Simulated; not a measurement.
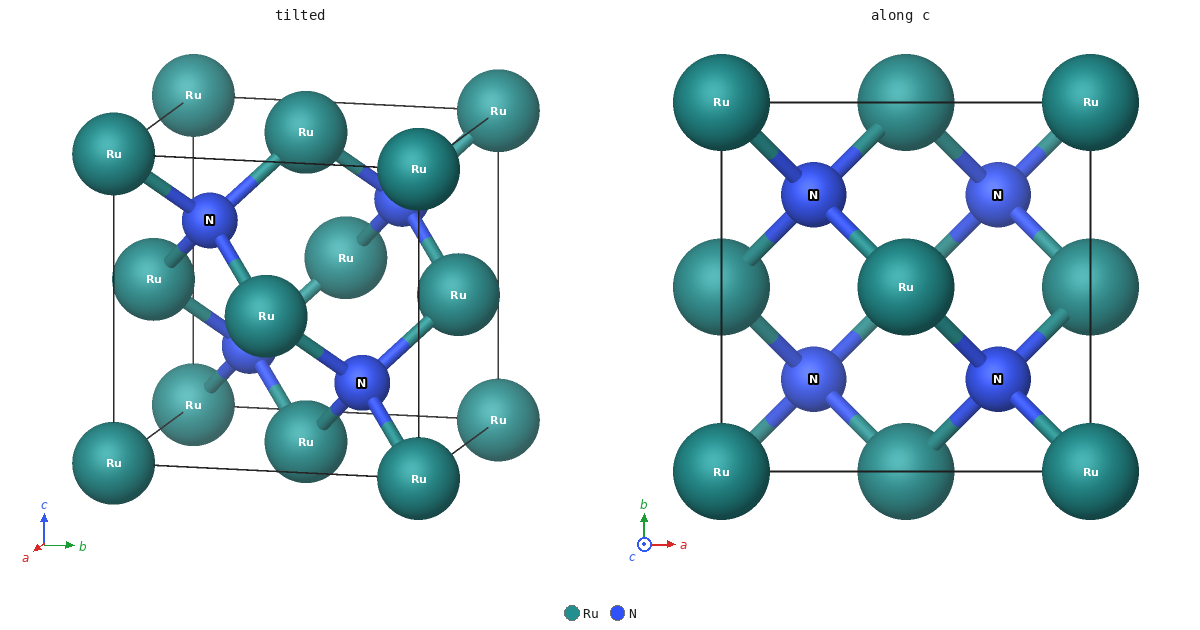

A ball-and-stick rendering, viewed slightly off an axis and along the c axis. One conventional unit cell is framed, with atoms on its boundary repeated.

Unit-cell dimensions: a = 4.56 Å, b = 4.56 Å, c = 4.56 Å, α = 90.00°, β = 90.00°, γ = 90.00°.

The bonds drawn are N–Ru up to 2.49 Å (cut-off distances).

### Find the formula by counting the atoms in the cell.

RuN. The cell holds 4 Ru, 4 N, counting shared atoms by their share.

### To which lattice type does it belong?

Face-centred cubic.

### State the space group and its number.

F-43m (No. 216), with Ru on 4a and N on 4c.

### To which structure type does it belong?

Zinc blende (sphalerite type).

### What is N bonded to?

Each N has four Ru in a tetrahedral arrangement at about 2.0 Å.

### Describe the connectivity.

The bonds build a three-dimensional framework.

Provenance: a structure listed in the Materials Project. Earlier steps of the study may have refined or changed the cell and positions. It was the input of a calculation with the program.

At this level of theory the cell isn't at rest (stretched, at -12 GPa), so its distances can differ from those at equilibrium, the more so the softer the solid.

Cost: a run of the PBEsol single point behind this (2 atoms in its input) needed 1.6 s (wall time) on 2 threads of Arm Neoverse V1, with a peak memory of 0.27 GiB. The command was `dft run input.yaml --threads 2 --pin off --max-ram 5120MiB --backend cpu --events-out ev --progress --plain --runs-dir out`. The host was shared with other jobs. The program was a development build.
